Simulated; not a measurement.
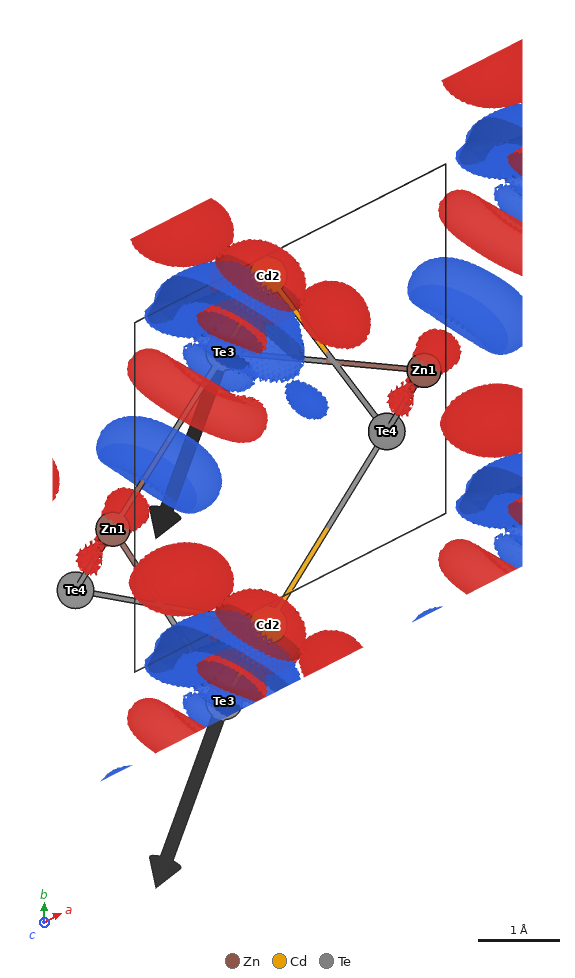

ZnCdTe2. Te3 was moved by 0.15 Å along [−1 −2 2] in the axes of the cell drawn (arrow, not to scale). Change of the density less the rigid motion of the neutral atom's own density: blue surfaces at +0.008 and red ones at −0.008 e/Å³, in the cell of the calculation (origin moved) seen along the c axis.

Space group R3m. The cell comes from a database of computed structures, not from a measurement.

Level of theory: DFT r2SCAN, scalar-relativistic, plane waves, PAW.

In a PAW calculation such maps are meaningful between the atoms, not at the nuclei.

Describe the electronic response.

Answer. About 0.11 e is rearranged in the cell. Outside the cores the largest gain, 0.03 e/Å³, lies 1.1 Å from a zinc nucleus and 1.5 Å from a tellurium one, and the largest loss lies at the edge of the masked core of Te.

What restoring force does the calculation give for this move?

Answer. The force on it changes by 0.77 eV/Å along the move, against it: a stiffness of about 5.1 eV/Å² for this sublattice shift.

Run times: 6.4 min (moved atom) and 2.2 min (base cell), on 1 thread of Arm Neoverse V2 (shared host).
